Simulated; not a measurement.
**H₄CN₂O: density, localisation and related maps**

Input

```
crystal:
  lattice:
    - [5.578, 0.0, 0.0]
    - [0.0, 5.578, 0.0]
    - [0.0, 0.0, 4.686]
  atoms:
    - { symbol: H, position: [0.2542, 0.7542, 0.2914] }
    - { symbol: H, position: [0.7542, 0.7458, 0.7086] }
    - { symbol: H, position: [0.7458, 0.2458, 0.2914] }
    - { symbol: H, position: [0.2458, 0.2542, 0.7086] }
    - { symbol: H, position: [0.1433, 0.6433, 0.9678] }
    - { symbol: H, position: [0.6433, 0.8567, 0.0322] }
    - { symbol: H, position: [0.8567, 0.3567, 0.9678] }
    - { symbol: H, position: [0.3567, 0.1433, 0.0322] }
    - { symbol: C, position: [0.0, 0.5, 0.32821] }
    - { symbol: C, position: [0.5, 0.0, 0.67179] }
    - { symbol: "N", position: [0.14488, 0.64488, 0.17856] }
    - { symbol: "N", position: [0.64488, 0.85512, 0.82144] }
    - { symbol: "N", position: [0.85512, 0.35512, 0.17856] }
    - { symbol: "N", position: [0.35512, 0.14488, 0.82144] }
    - { symbol: O, position: [0.0, 0.5, 0.59627] }
    - { symbol: O, position: [0.5, 0.0, 0.40373] }
kpoints:
  mp_grid: { grid: [4, 4, 5] }
scf:
  occupations: { method: fermi_dirac, width: 0.02 }
hamiltonian:
  xc: pbe
  pseudopotentials: { kind: paw }
output:
  forces: true
  stress: true
  populations: true
  efg:
    quadrupole_moments_barn: { H: 0.00285783, "N": 0.02044, O: -0.02558 }
    contact_densities: true
  write_density: true
  write_potential: true
  elf: true
  volumetric_format: npy
relax:
  f_tol: 0.02
  max_steps: 60
```

Run with:

```sh
dft run input.yaml --threads 1 --pin off --max-ram 2560MiB --backend cpu --events-out ev --progress --plain --runs-dir out
```

Below, planes, directions and counts refer to the conventional cell (a = 5.58 Å, b = 5.58 Å, c = 4.69 Å, α = 90.00°, β = 90.00°, γ = 90.00°).

The fields are those of the relaxed geometry.

Space group P-42₁m.

Computed with DFT, PBE, plane-wave PAW, default files, scalar-relativistic.

In a PAW calculation such maps are meaningful between the atoms, not at the nuclei.

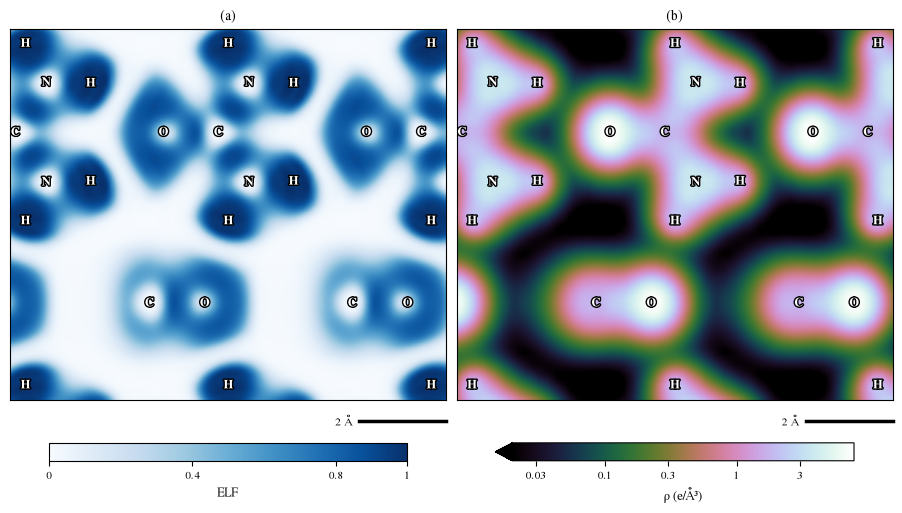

Figure 1. (a) ELF; (b) valence electron density on the (110) plane of the conventional cell.

**Describe what can be read from this map.**

- The plane passes through H, C, N and O nuclei.
- N–H (1.02 Å): ρ at the midpoint is about 2.9 e/Å³; the ELF climbs to about 1 towards the hydrogen, as it does in any bond to H; an ordinary covalent bond to hydrogen.
- C–O (1.27 Å): ρ is about 2.9 e/Å³ halfway; the ELF peaks at about 0.85 between the atoms (inside overlapping PAW spheres, so only a guide); a polar covalent bond.
- C–N (1.35 Å): the density is about 2.4 e/Å³ at the midpoint; the ELF peaks at about 0.90 between the atoms (localised, covalent bonding).
- Between the atoms the lowest density in this plane is 0.01 e/Å³.
- The ELF also peaks beside O, away from the bonds: lone-pair regions.

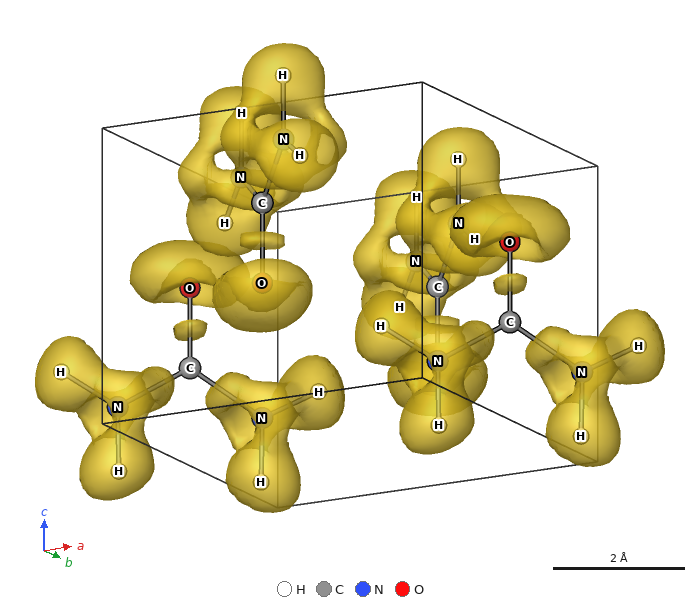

Figure 2. Isosurface of the ELF at 0.8 (yellow), seen at an oblique angle. Only the valence region is drawn (cores and ρ < 0.01 e/Å³ removed). Sticks mark near contacts.

**Where are the electrons localised?**

At this value the surface marks out two regions between bonded C–O atoms (shared pairs), two rings or bowls of non-bonding electrons around O and four joined regions spread over several atoms (H, N), in which their bonds and any lone pairs are merged, counted in one cell of 16 atoms. Regions shared between cells count once.

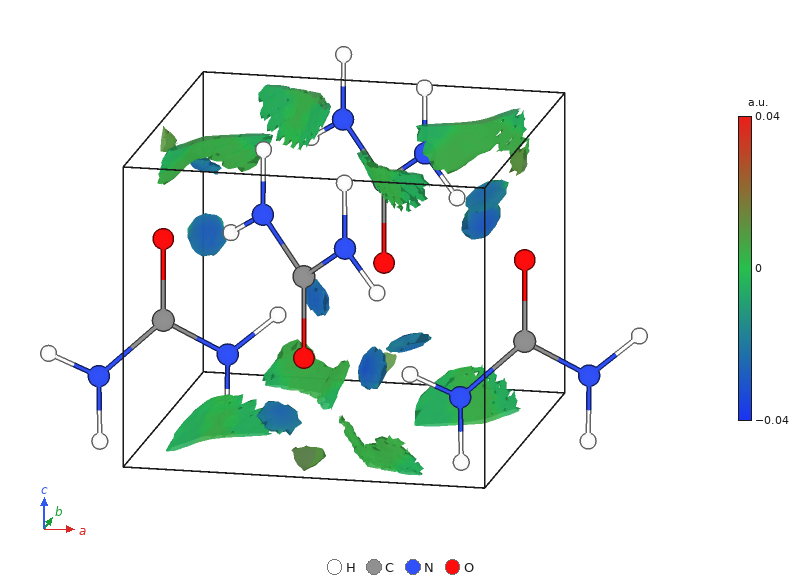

Figure 3. Non-covalent interaction (NCI) plot: the surface where the reduced density gradient is 0.5, for densities under 0.05 a.u., coloured by sign(λ₂)ρ; seen slightly off an axis.

**What holds or crowds the atoms apart from the covalent bonds?**

- H···O (2.0 Å): a hydrogen bond (blue, attractive) (×8)
- Between H and N on one side and H and N on the other: a weak contact (green) (×2)
- Between N and H on one side and N and H on the other: a weak contact (green) (×4)

**Metal or insulator at this level of theory?**

It is gapped, with a Kohn–Sham gap of 5.1 eV at the computed k-points, an upper bound to the gap of this method.

The run behind this (16 atoms in its input) took 29 s (wall time) on one thread (processor not recorded). The program was a development build.
